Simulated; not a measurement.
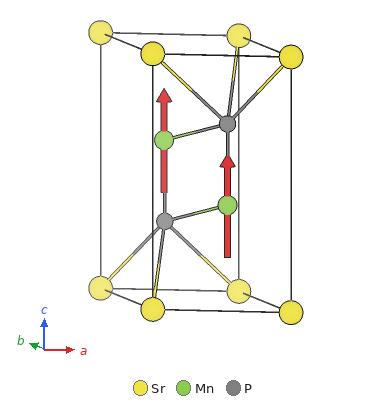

Drawn in the ball-and-stick manner and seen slightly off an axis. Atoms at the boundary of the simulation cell (the box) are drawn once for each face, edge or corner they touch. Arrows are the site magnetic moments above 0.25 μB (those induced on non-metal atoms are left out); longer means larger, in their computed directions (spin part only); red points roughly along the largest moment (counted as +), blue roughly against it and purple across it.

This is the state reached for SrMn$_{2}$P$_{2}$. All computed values are from the program, DFT PBE, spin-orbit coupling, plane waves, PAW. Settings: 420 eV cutoff, an 8×8×4 grid in reciprocal space, Gaussian smearing of 0.05 eV, spinor wavefunctions.

What do the arrows say about the order?

Ferromagnetic (within this cell). Site moments: 2 Mn +2.0 μB. The net spin moment of the whole cell is 4.2 μB.

The model was built from a structure listed in the Materials Project. The cell was then strained or its atoms displaced on purpose. An electronic-structure calculation with the program was run on it.

Run time: the PBE single point with spin-orbit coupling behind this (5 atoms in its input) took 2.9 min of wall time on 4 threads of Arm Neoverse V2, with a peak memory of 2.2 GiB. The host was shared with other jobs. The program was a development build.
